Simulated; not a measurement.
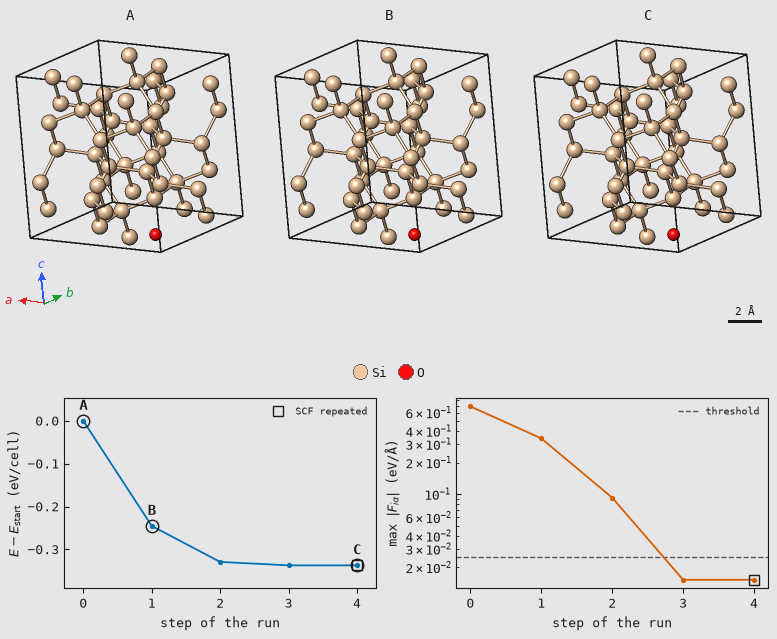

Frames of a relaxation of a defect cell of composition Si₄₈O, marked on the history of the run. A ball-and-stick model of the cell of the calculation, seen from a free direction.

Case: O interstitial, charge +0, atoms relaxed at the host's cell.

These are results of DFT PBE, scalar-relativistic, plane waves, PAW, not measurements. Set-up: plane-wave cutoff 420 eV; k-point mesh 3 × 3 × 3; occupations gaussian; smearing width 0.02 eV; no spin polarisation; atoms relaxed in a fixed cell; force threshold 0.025 eV/Å; at most 45 steps.

Describe the path.

After 3 accepted moves (4 points after the start) the energy has fallen by 0.337 eV per cell of the calculation. The largest force component goes from 0.69 to 0.015 eV/Å. 1 step only repeated the SCF at the same geometry. The largest moves, 0.14 Å, are those of Si atoms. O stays in place. The lattice vectors keep their values. Among the contacts that change: O–Si 2.522 → 2.385 Å, Si–Si 2.363 → 2.437 Å, Si–Si 2.381 → 2.320 Å, Si–Si 2.381 → 2.359 Å. Bond angles that change, for instance: Si–Si–Si 109.1° → 100.3°, Si–Si–Si 109.1° → 104.5°, Si–Si–Si 109.1° → 104.5°. From step 0 to 1: Si atoms move most (0.07 Å), energy −0.245 eV per cell of the calculation. From step 1 to 4: Si atoms move most (0.07 Å), energy −91.9 meV per cell of the calculation.

The PBE relaxation behind this (49 atoms in its input) took 74 s of wall time on 4 threads of Intel Xeon 6975P-C (Granite Rapids), with a peak memory of 3.1 GiB. Command: `dft run input.yaml --threads 4 --pin off --max-ram 8192MiB --backend cpu --events-out ev --progress --plain --runs-dir out`. The machine was shared, and the program was a development build.
